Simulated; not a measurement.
System: C, space group P6_3/mmc (No. 194), 4 atoms in the cell.

```cif
data_structure
_symmetry_space_group_name_H-M 'P6_3/mmc'
_symmetry_Int_Tables_number 194
_cell_length_a 2.5116
_cell_length_b 2.5116
_cell_length_c 4.1804
_cell_angle_alpha 90.000
_cell_angle_beta 90.000
_cell_angle_gamma 120.000
_cell_volume 22.84
loop_
_atom_site_label
_atom_site_type_symbol
_atom_site_symmetry_multiplicity
_atom_site_Wyckoff_symbol
_atom_site_fract_x
_atom_site_fract_y
_atom_site_fract_z
_atom_site_occupancy
C1 C 4 f 0.33333 0.66667 0.06273 1
```

Method: DFT PBE, scalar-relativistic, plane waves, PAW, no spin polarisation, 12×12×6 k mesh, Gaussian smearing of 0.01 eV.

What does the optical spectrum look like?

The smallest direct gap is 4.97 eV; Im ε reaches a twentieth of its peak at about 6.1 eV, so absorption builds up slowly above the gap. The most prominent peaks of Im ε (xx = yy) lie at 10.9 eV (19). For zz they lie at 10.6 eV (21). Two diagonal components agree and the third differs: the response is uniaxial. It doesn't absorb visible light: direct transitions start above 3.2 eV, in the ultraviolet.

Independent particles: no excitons or local fields.

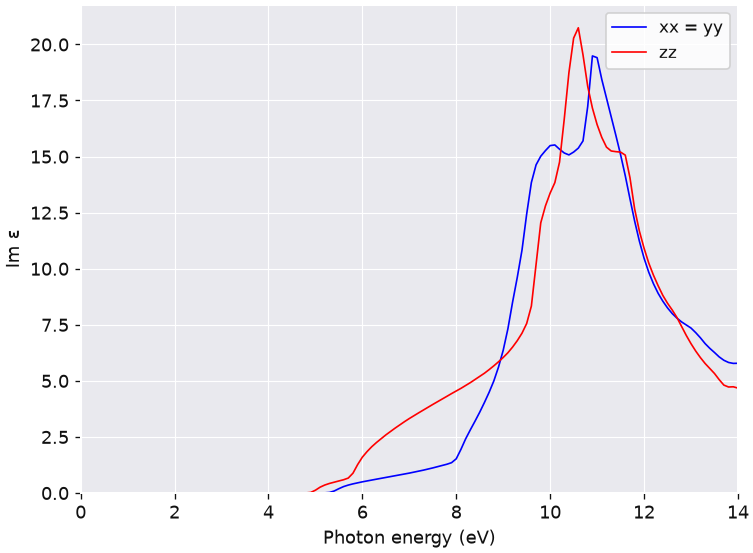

Imaginary part of the dielectric function from interband transitions, 18×18×10 mesh, 0.1 eV broadening.

Timing: the PBE single point behind this (4 atoms in its input) took 16 s of wall time on one thread of AMD EPYC 9R45 (Zen 5), with a peak memory of 0.94 GiB. Launch command: `dft run input.yaml --threads 1 --pin off --max-ram 3072MiB --backend cpu --events-out ev --progress --plain --runs-dir out`. The host was shared with other jobs. The program was a development build.
